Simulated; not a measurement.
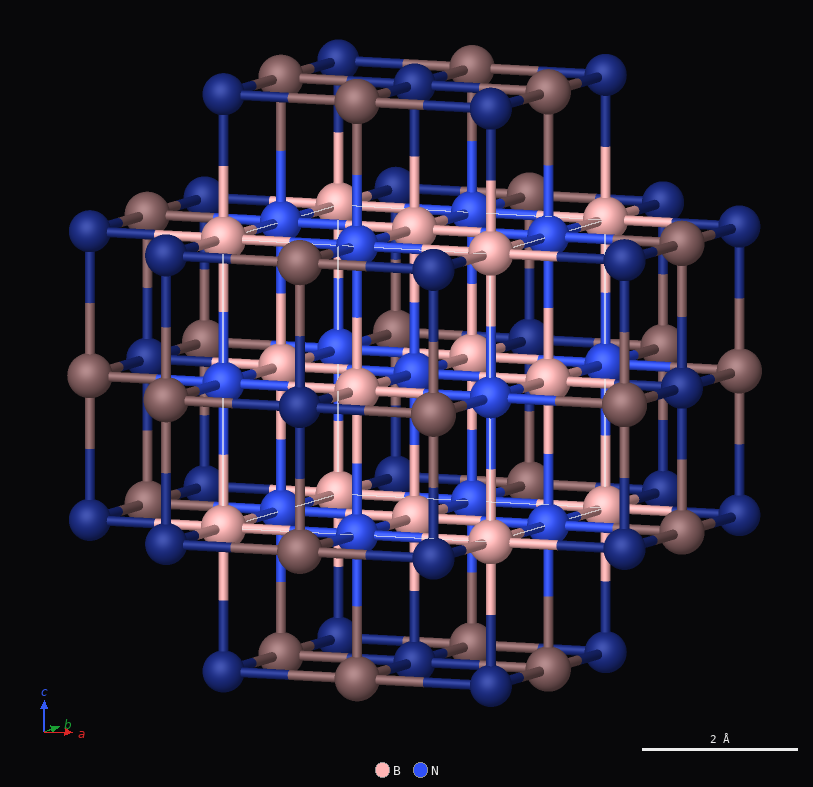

We look at a ball-and-stick model of the crystal slightly off an axis. Lines trace the edges of the conventional unit cell. The bonded neighbours beyond the faces are included, in fainter colours.

BN, space group Fm-3m (No. 225), a = 3.78 Å, b = 3.78 Å, c = 3.78 Å, α = 90.00°, β = 90.00°, γ = 90.00°.

Run with DFT r2SCAN, scalar-relativistic, plane waves, PAW and these settings: plane waves to 500 eV, k-points about 0.14 Å⁻¹ apart, Gaussian smearing of 0.1 eV, no spin polarisation.

What is the band gap, if any?

No gap: in this calculation bands cross the Fermi level.

State the hydrostatic pressure.

The computed pressure is -58.2 GPa (stretched: it would shrink).

The initial geometry was a structure listed in the Materials Project, with elements exchanged, so it need not be a known form of the compound. The cell was then strained or its atoms displaced on purpose. It was run through an electronic-structure code as a DFT input.

At this level of theory the cell isn't at rest (stretched, at -58 GPa), so its distances can differ from those at equilibrium, the more so the softer the solid.

Time and hardware: the r2SCAN single point behind this (2 atoms in its input) took 5.3 s of wall time on one thread (processor not recorded). The command was `dft run input.yaml --threads 1 --pin off --max-ram 2560MiB --backend cpu --events-out ev --progress --plain --runs-dir out`. The program was a development build.
